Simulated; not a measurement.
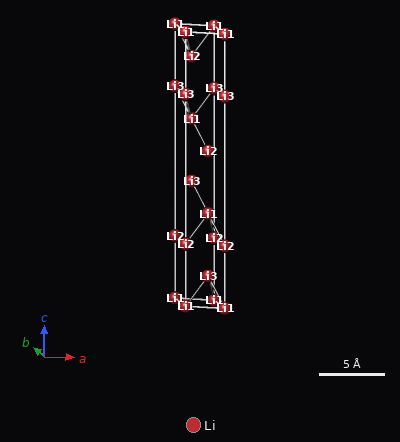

Figure 1. The structure as given in the input (ball-and-stick view of the cell 3 times as large as that of the calculation, set on its symmetry axes, seen slightly off an axis; atoms are numbered from 1 in the order of the input).

# Two runs on Li

System: Li (R-3m, 3 atoms in the cell).
Method of run 1: DFT PBEsol, scalar-relativistic, plane waves, PAW, no spin polarisation.

The structure derives from an entry of the Crystallography Open Database. Text and figures count atoms from 1; the logs count them from 0 in places.

The input, run 1:
```yaml
crystal:
  lattice:
    - [1.5707484822, 0.906872059, 7.232105198]
    - [-1.5707484822, 0.906872059, 7.232105198]
    - [0.0, -1.8137441181, 7.232105198]
  atoms:
    - { symbol: Li, position: [0.0, 0.0, 0.0] }
    - { symbol: Li, position: [0.2273799704, 0.2273799704, 0.2273799704] }
    - { symbol: Li, position: [0.7726200296, 0.7726200296, 0.7726200296] }
basis:
  ecutwfc: 420
kpoints:
  mp_grid: { grid: [15, 15, 15] }
hamiltonian:
  xc: pbesol
scf:
  occupations: { method: gaussian, width: 0.1 }
output:
  forces: true
  stress: true
  eigenvalues: true
```

Command:
```bash
dft run input.yaml --threads 1 --pin off --max-ram 1331MiB --backend cpu --events-out ev --progress --plain --runs-dir out
```

Hardware: 1 thread of an x86-64 CPU, shared host.

Output, shortened to warnings, some set-up lines, iterations and results (run 1):
```
Basis set: ecut = 420 eV, 1219 PW (Γ), FFT grids on a1−a3, a2−a3, a3, exchange–correlation on 48×48×100 points (8 copies of the dense FFT grid, shifted against one another)
Symmetry: 12 space group operations
k-points: 344 of 3375
Initial density: superposition of atomic densities (neutral atoms: chi_scale 0, normalization atom), corrected by the library's trained network
[...]
SCF iter   1: F=—  HF=-608.967168 eV  |F-HF|=—  |Δ(HF+E_count)|=         —  Δρ=1.57e-3  dr2=1.95e-3  ethr=1.77e-3  ⟨swp⟩=4.1  Hψ=18207  notcnv=0
SCF iter   2: F=—  HF=-608.965353 eV  |F-HF|=—  |Δ(HF+E_count)|=   1.82e-3  Δρ=7.40e-4  dr2=6.56e-4  ethr=2.16e-5  ⟨swp⟩=2.0  Hψ=6880  notcnv=0
SCF iter   3: F=—  HF=-608.965082 eV  |F-HF|=—  |Δ(HF+E_count)|=   2.71e-4  Δρ=3.10e-4  dr2=6.83e-4  ethr=7.29e-6  ⟨swp⟩=2.0  Hψ=4217  notcnv=0
SCF iter   4: F=—  HF=-608.964967 eV  |F-HF|=—  |Δ(HF+E_count)|=   1.15e-4  Δρ=6.79e-5  dr2=1.51e-5  ethr=7.29e-6  ⟨swp⟩=1.0  Hψ=3011  notcnv=0
SCF iter   5: F=—  HF=-608.964953 eV  |F-HF|=—  |Δ(HF+E_count)|=   1.41e-5  Δρ=8.81e-6  dr2=1.30e-7  ethr=1.68e-7  ⟨swp⟩=1.0  Hψ=3021  notcnv=0
SCF iter   6: F=-608.964953 eV  HF=-608.964953 eV  |F-HF|=3.15e-10  |Δ(HF+E_count)|=   3.23e-9  Δρ=7.09e-7  dr2=7.09e-10  ethr=1.11e-9  ⟨swp⟩=3.8  Hψ=9589  notcnv=0
SCF 1 converged in 6 iterations: F = -608.964953 eV  dr2 = 7.09e-10
SCF converged after 6 iterations
Free energy (F): -608.964953 eV
Harris-Foulkes:  -608.964953 eV  (|F-HF|=3.15e-10)
Internal energy: -608.957245 eV  (E = F + TS)
E sigma→0 (E₀):  -608.961099 eV
Entropy (-TS):   -0.007707 eV (-2.569 meV/atom)
Fermi energy:    0.943086 eV
--- Per-component energies (eV) ---
  E_band       = -271.164450
  E_kinetic    = 63.392954
  E_local      = -399.369259  (includes V_loc(G=0)·N_el)
  E_nonlocal   = -99.601763
  E_hartree    = 118.785432
  E_xc         = -29.606609
  E_vxc        = -38.330209  (∫ρ·V_xc dr)
  E_paw        = -58.766302  (= ΣΔE_a)
  E_vpaw       = -34.827317  (= ΣTr[D̂ρ^β])
  E_aug_tail   = 0.000064  (compensation charges beyond the density's cutoff)
  E_ewald      = -203.791764
  E_smearing   = -0.007707  (= −TS)
  E_closure    = 0.000000  (closes the sum)
  Σ components = -608.964953   (vs F -608.964953, Δ=0.00e0)
--- Forces (eV/Å), atoms counted from 1 ---
  atom   1  Li     0.00000000     0.00000000    -0.00000000
  atom   2  Li     0.00000000     0.00000000    -0.21133007
  atom   3  Li    -0.00000000    -0.00000000     0.21133007
  max |Σ_I F_I| component: 2.78e-17 eV/Å
--- Stress (GPa, compression-positive) ---
       -0.479450      -0.000000      -0.000000
       -0.000000      -0.479450      -0.000000
       -0.000000      -0.000000       0.488530
  P = ⅓ Tr σ = -0.1568 GPa (-1.568 kbar)
```

The input of run 2 differs as follows (lines with − go, lines with + come):
```diff
-    - [1.5707484822, 0.906872059, 7.232105198]
-    - [-1.5707484822, 0.906872059, 7.232105198]
-    - [0.0, -1.8137441181, 7.232105198]
+    - [1.5211480203, 0.878235219, 8.127600481]
+    - [-1.5211480203, 0.878235219, 8.127600481]
+    - [0.0, -1.756470438, 8.127600481]
-    - { symbol: Li, position: [0.2273799704, 0.2273799704, 0.2273799704] }
-    - { symbol: Li, position: [0.7726200296, 0.7726200296, 0.7726200296] }
+    - { symbol: Li, position: [0.2252279822, 0.2252279822, 0.2252279822] }
+    - { symbol: Li, position: [0.7747720178, 0.7747720178, 0.7747720178] }
```

What does this change do to the results?

With the same functional and potentials, run 2 lies 2.1 meV per atom higher. The pressure goes from −0.16 to −0.82 GPa. The largest force goes from 0.211 to 0.093 eV/Å. The volume per atom goes from 20.60 to 21.72 Å³. The number of SCF iterations is the same. The plane waves at Γ go from 1219 to 1269.

Output, shortened to warnings, some set-up lines, iterations and results (run 2):
```
Basis set: ecut = 420 eV, 1269 PW (Γ), FFT grids on a1−a3, a2−a3, a3, exchange–correlation on 48×48×120 points (8 copies of the dense FFT grid, shifted against one another)
Symmetry: 12 space group operations
k-points: 344 of 3375
Initial density: superposition of atomic densities (neutral atoms: chi_scale 0, normalization atom), corrected by the library's trained network
[...]
SCF iter   1: F=—  HF=-608.960719 eV  |F-HF|=—  |Δ(HF+E_count)|=         —  Δρ=1.51e-3  dr2=1.18e-3  ethr=1.77e-3  ⟨swp⟩=4.1  Hψ=18352  notcnv=0
SCF iter   2: F=—  HF=-608.959025 eV  |F-HF|=—  |Δ(HF+E_count)|=   1.69e-3  Δρ=7.25e-4  dr2=4.13e-4  ethr=1.31e-5  ⟨swp⟩=2.0  Hψ=6918  notcnv=0
SCF iter   3: F=—  HF=-608.958778 eV  |F-HF|=—  |Δ(HF+E_count)|=   2.46e-4  Δρ=2.36e-4  dr2=4.92e-4  ethr=4.59e-6  ⟨swp⟩=2.1  Hψ=4128  notcnv=0
SCF iter   4: F=—  HF=-608.958702 eV  |F-HF|=—  |Δ(HF+E_count)|=   7.59e-5  Δρ=8.32e-5  dr2=1.07e-5  ethr=4.59e-6  ⟨swp⟩=1.0  Hψ=2998  notcnv=0
SCF iter   5: F=—  HF=-608.958700 eV  |F-HF|=—  |Δ(HF+E_count)|=   2.17e-6  Δρ=1.61e-5  dr2=3.59e-7  ethr=1.18e-7  ⟨swp⟩=1.0  Hψ=2996  notcnv=0
SCF iter   6: F=-608.958700 eV  HF=-608.958700 eV  |F-HF|=3.38e-11  |Δ(HF+E_count)|=   1.87e-8  Δρ=1.51e-6  dr2=2.84e-9  ethr=1.11e-9  ⟨swp⟩=3.6  Hψ=8950  notcnv=0
SCF 1 converged in 6 iterations: F = -608.958700 eV  dr2 = 2.84e-9
SCF converged after 6 iterations
Free energy (F): -608.958700 eV
Harris-Foulkes:  -608.958700 eV  (|F-HF|=3.38e-11)
Internal energy: -608.951526 eV  (E = F + TS)
E sigma→0 (E₀):  -608.955113 eV
Entropy (-TS):   -0.007174 eV (-2.391 meV/atom)
Fermi energy:    0.829541 eV
--- Per-component energies (eV) ---
  E_band       = -273.125233
  E_kinetic    = 62.837677
  E_local      = -403.309598  (includes V_loc(G=0)·N_el)
  E_nonlocal   = -99.670173
  E_hartree    = 119.915877
  E_xc         = -29.342563
  E_vxc        = -37.978624  (∫ρ·V_xc dr)
  E_paw        = -58.753448  (= ΣΔE_a)
  E_vpaw       = -34.836315  (= ΣTr[D̂ρ^β])
  E_aug_tail   = 0.000027  (compensation charges beyond the density's cutoff)
  E_ewald      = -200.629325
  E_smearing   = -0.007174  (= −TS)
  E_closure    = 0.000000  (closes the sum)
  Σ components = -608.958700   (vs F -608.958700, Δ=0.00e0)
--- Forces (eV/Å), atoms counted from 1 ---
  atom   1  Li    -0.00000000     0.00000000    -0.00000000
  atom   2  Li     0.00000000     0.00000000    -0.09258650
  atom   3  Li     0.00000000    -0.00000000     0.09258650
  max |Σ_I F_I| component: 1.03e-33 eV/Å
--- Stress (GPa, compression-positive) ---
       -0.195763       0.000000       0.000000
        0.000000      -0.195763       0.000000
        0.000000       0.000000      -2.077779
  P = ⅓ Tr σ = -0.8231 GPa (-8.231 kbar)
```

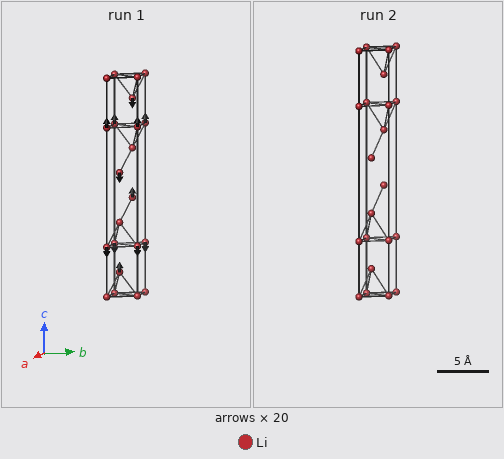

Figure 2. The two input geometries at one scale (ball-and-stick view of the cell 3 times as large as that of the calculation, set on its symmetry axes, seen slightly off an axis). The black arrows on the first give the shifts of the atoms relative to the cell, with their mean removed, magnified 20 times. The largest moves relative to the cell, 0.052 Å, are those of Li atoms. (The mean shift of all atoms is removed.) The volume changes by +5.4 %, with a = b 3.141 → 3.042 Å (−3.2 %), c 21.696 → 24.383 Å (+12.4 %). Among the contacts that change: Li–Li 2.928 → 3.168 Å, Li–Li 3.141 → 3.042 Å.

The two runs side by side:

| quantity | run 1 | run 2 |
| --- | --- | --- |
| outcome | converged | converged |
| free energy per atom (eV) | −202.9883 | −202.9862 |
| energy per atom, smearing taken to zero (eV) | −202.9870 | −202.9850 |
| gap on the mesh (eV) | 0.00 | 0.00 |
| pressure (GPa) | −0.16 | −0.82 |
| volume per atom (Å³) | 20.60 | 21.72 |
| largest force (eV/Å) | 0.211 | 0.093 |
| SCF iterations | 6 | 6 |
| irreducible k-points | 344 | 344 |
| plane waves at Γ | 1219 | 1269 |
| wall time (shared host) | 18 s | 21 s |
